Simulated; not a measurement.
A series of calculations on WC

## 1. Relaxation

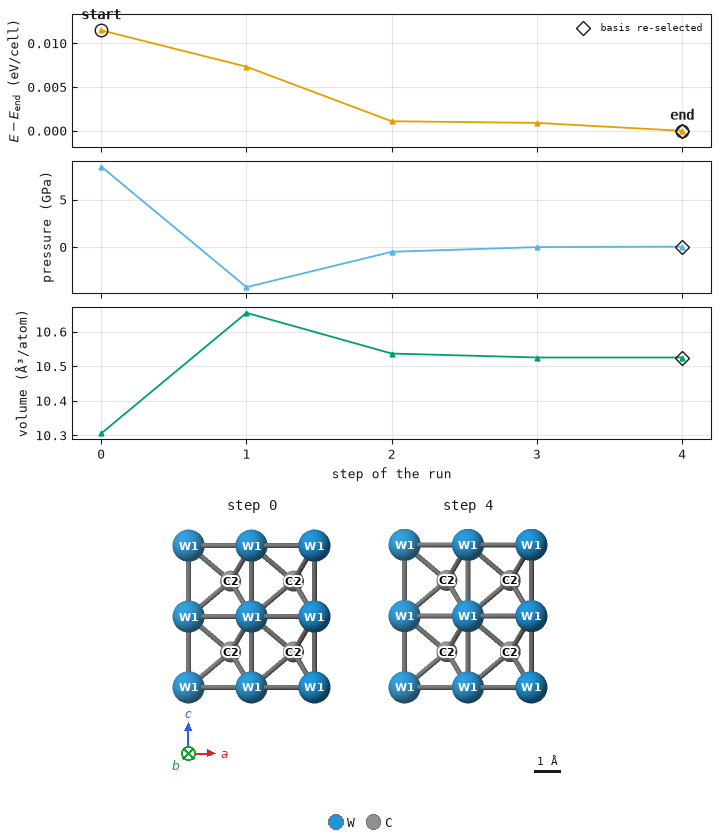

First and last geometry of a relaxation of crystalline WC (set up in P-6m2) (coarse preliminary run), with the history of the run. The picture is a ball-and-stick view of the cell of the calculation, repeated 2 × 1 × 2 with one cell outlined, seen along the b axis.

Level of theory: DFT PBE, scalar-relativistic, plane waves, PAW.

Input file:
```yaml
crystal:
  lattice:
    - [2.900501436, 0.0, 0.0]
    - [-1.450250718, 2.5119079273, 0.0]
    - [0.0, 0.0, 2.829]
  atoms:
    - { symbol: W, position: [0.0, 0.0, 0.0] }
    - { symbol: C, position: [0.6666666667, 0.3333333333, 0.5] }
basis:
  ecutwfc: 420
kpoints:
  mp_grid: { grid: [6, 6, 8] }
hamiltonian:
  xc: pbe
scf:
  occupations: { method: gaussian, width: 0.1 }
output:
  forces: true
  stress: true
  eigenvalues: true
relax:
  adjacent_minimum: "off"
  f_tol: 0.05
  max_steps: 80
  cell: { stress_tol: 0.5 }
```

Command:
```bash
dft run input.yaml --threads 1 --pin off --max-ram 2560MiB --backend cpu --events-out ev --progress --plain --runs-dir out
```

Question: Did the run converge, and what did it change?

Answer: It converged. Over 3 accepted moves (4 points after the start) the energy falls by 11.5 meV per cell of the calculation. All forces vanish by symmetry, so only the cell relaxes. The pressure goes from 8.50 to 0.05 GPa. The SCF was repeated once at an unchanged geometry on a basis and grid sized afresh for the cell, which shifted the energy by 0.9 meV per cell of the calculation at most. The atoms keep their places relative to the cell (all moves are under 0.005 Å). The volume changes by +2.1 %, with a = b 2.901 → 2.923 Å (+0.8 %), c 2.829 → 2.846 Å (+0.6 %). Among the contacts that change: W1–W1 2.901 → 2.923 Å, W1–W1 (another image) 2.829 → 2.846 Å, W1–C2 2.192 → 2.207 Å. The space group stays P-6m2 (No. 187). The run took 15 s on 1 thread of Intel(R) Xeon(R) Processor @ 2.50GHz (Skylake/Cascade Lake) (shared host), peak memory 0.32 GiB.

## 2. Relaxation

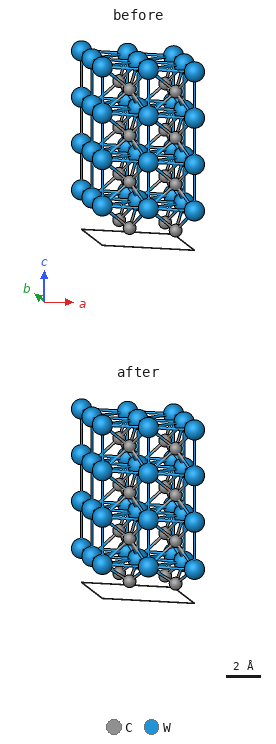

The structure of a slab of composition WC (cut from the P-6m2 phase) before (top) and after (bottom) a relaxation, at one scale.

Style: ball-and-stick. Shown: the 2 × 2 repeat of the cell, outlined in the plane, without the vacuum, slightly off an axis.

Case: (0 0 1) slab, atoms relaxed. The slab is the (0 0 1) face of WC.

Level of theory: DFT PBE, scalar-relativistic, plane waves, PAW.

Input file:
```yaml
crystal:
  lattice:
    - [2.9217716511, 0.0, 0.0]
    - [-1.4608858255, 2.5303284739, 0.0]
    - [0.0, 0.0, 24.9647655907]
  atoms:
    - { symbol: C, position: [0.6666666667, 0.3333333333, 0.3004234097] }
    - { symbol: W, position: [0.0, 0.0, 0.3574452926] }
    - { symbol: C, position: [0.6666666667, 0.3333333333, 0.4144671756] }
    - { symbol: W, position: [0.0, 0.0, 0.4714890585] }
    - { symbol: C, position: [0.6666666667, 0.3333333333, 0.5285109415] }
    - { symbol: W, position: [0.0, 0.0, 0.5855328244] }
    - { symbol: C, position: [0.6666666667, 0.3333333333, 0.6425547074] }
    - { symbol: W, position: [0.0, 0.0, 0.6995765903] }
basis:
  ecutwfc: 420
kpoints:
  mp_grid: { grid: [12, 12, 1] }
hamiltonian:
  xc: pbe
scf:
  occupations: { method: gaussian, width: 0.1 }
output:
  forces: true
  eigenvalues: true
relax:
  adjacent_minimum: "off"
  f_tol: 0.02
  max_steps: 60
efield:
  axis: 3
  dipole_correction: true
  ramp_width: 0.04
```

Launched with:
```bash
dft run input.yaml --threads 1 --pin off --max-ram 2560MiB --backend cpu --events-out ev --progress --plain --runs-dir out
```

Q: Summarise the run.

A: The largest move relative to the layer's centre is that of C1, 0.24 Å along the normal (+c). Largest moves by element: C 0.24 Å, W 0.09 Å. The cell doesn't change. Among the contacts that change: C1–W2 2.207 → 2.010 Å, W2–C3 2.207 → 2.272 Å, W2–W4 2.847 → 2.897 Å, C7–W8 2.207 → 2.165 Å. Among the angles between lasting bonds that change: W2–C1–W2 82.9° → 93.2°, W2–C3–W2 82.9° → 80.0°. The energy falls by 1.026 eV per cell of the calculation in 4 accepted moves (5 points after the start). The largest force component goes from 5.6 to 0.011 eV/Å. 1 step only repeated the SCF at the same geometry.

## 3. A change

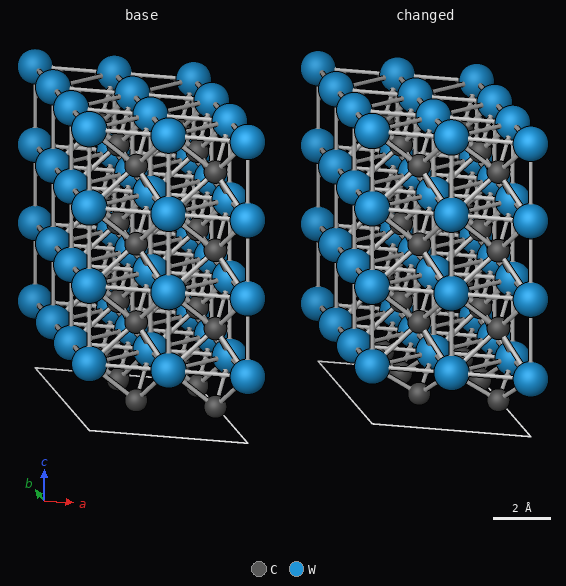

Left: a (0 0 1) slab of WC as cut from the relaxed bulk. Right: the same structure after one change, at the same scale. A ball-and-stick model of the 2 × 3 repeat of the cell, outlined in the plane, without the vacuum, seen slightly off an axis.

Level of theory: DFT PBE, scalar-relativistic, plane waves, PAW. Set-up: plane-wave cutoff 420 eV; occupations gaussian; smearing width 0.1 eV; no spin polarisation. The k-mesh is chosen for each cell (12×12×12, 12×12×1).

The atoms of the slab are relaxed at the bulk's in-plane cell.

How do the computed properties respond?

Answer. The surface energy (mean of the two faces) falls from 5.81 to 4.70 J/m². The top spacing, between the W and C planes, goes from 1.42 to 1.36 Å (−4.6 %), the bottom one (C to W) from 1.42 to 1.09 Å (−23.2 %). The work function of the top face goes from 4.92 to 4.95 eV. The lattice vectors keep their values. A C atom moves most relative to the layer's centre: 0.24 Å along the normal (+c). Largest moves by element: C 0.24 Å, W 0.09 Å. Some distances before and after: C–W 2.207 → 2.010 to 2.272 Å, W–W 2.847 → 2.812 to 2.897 Å.

## 4. Scan

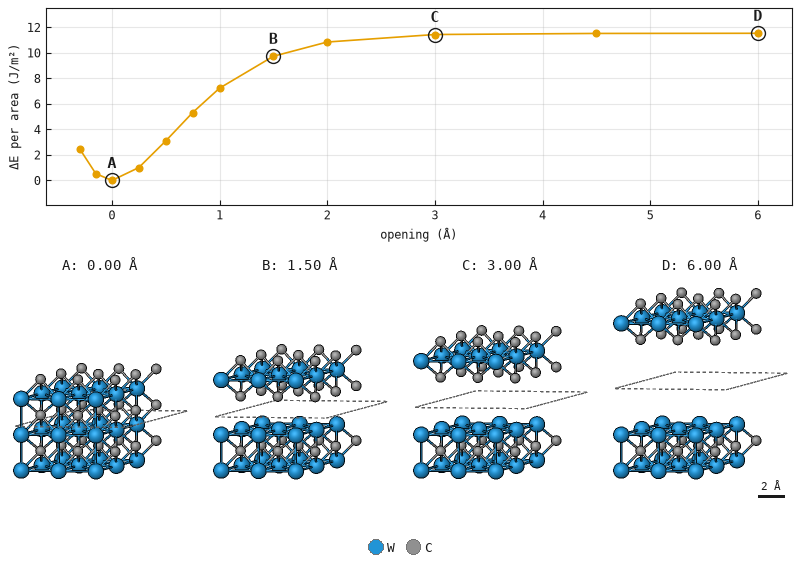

A scan of solid WC (P-6m2): the crystal is pulled apart rigidly along the normal of the (0 0 1) plane of the conventional cell, at a cut between a plane of W below and one of C above, 1.42 Å apart. One cut stands in each cell, which starts 8.5 Å high; nothing is relaxed, and the dashed outline marks the cut. The lettered frames are marked on the plot. Style: ball-and-stick. Shown: the layers on both sides of the cut, from the side, nearly along the cut plane.

All numbers below come from an electronic-structure code, DFT PBE, scalar-relativistic, plane waves, PAW. Settings: plane-wave cutoff 420 eV; k-point mesh 23 × 23 × 7; occupations gaussian; smearing width 0.15 eV; no spin polarisation. Energies (free energies at the smearing named) are counted from the relaxed crystal.

Read off the main features of the energy profile.

At the widest opening, 6.00 Å, the energy has risen by 11.5 J/m², where the curve has levelled off: this is the ideal work of separation, the sum of the two unrelaxed surface energies of a slab 8.5 Å thick. The steepest rise lies between 0.50 Å and 0.75 Å, with a mean traction of about 89 GPa. Pressing the cut together by 0.30 Å costs 2.5 J/m².

## 5. Scan

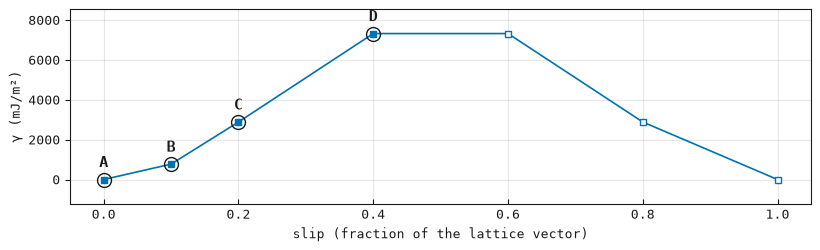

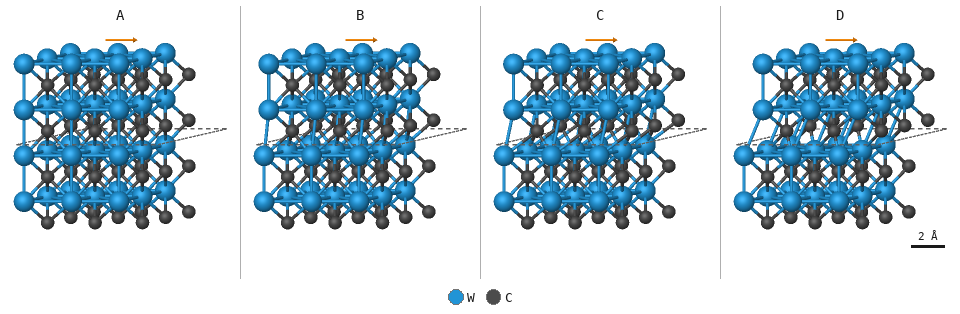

Crystalline WC (P-6m2): the crystal above a cut along the (0 0 1) plane of the conventional cell (between a plane of W below and one of C above, 1.42 Å apart) is slid rigidly by fractions of an in-plane lattice vector 2.92 Å long (a generalised stacking fault). One cut stands in each cell, which starts 8.5 Å high; nothing is relaxed, and the dashed outline marks the cut, the arrow on top the direction of slip. The lettered frames are marked on the plot. Hollow markers are points alike by symmetry, not computed again. The picture is a ball-and-stick view of the layers on both sides of the cut, seen from the side, nearly along the cut plane.

Computed with an electronic-structure code, DFT PBE, scalar-relativistic, plane waves, PAW. Set-up: plane-wave cutoff 420 eV; k-point mesh 23 × 23 × 7; occupations gaussian; smearing width 0.15 eV; no spin polarisation. Energies (free energies at the smearing named) are counted from the relaxed crystal.

Question: What does the scan show?

Answer: The curve starts and ends at zero, since a full lattice vector restores the crystal. Its highest computed point is 7325 mJ/m² at slip 0.40 and 0.60. The points are too sparse to place its extrema closely. Relaxation across the fault would lower the values.

The computed points:

```tsv
slip (fraction of the lattice vector)	γ (mJ/m²)
0.00	0
0.10	773
0.20	2886
0.40	7325
0.60	7325
0.80	2886
1.00	0
```

Points that are alike by symmetry were computed once.
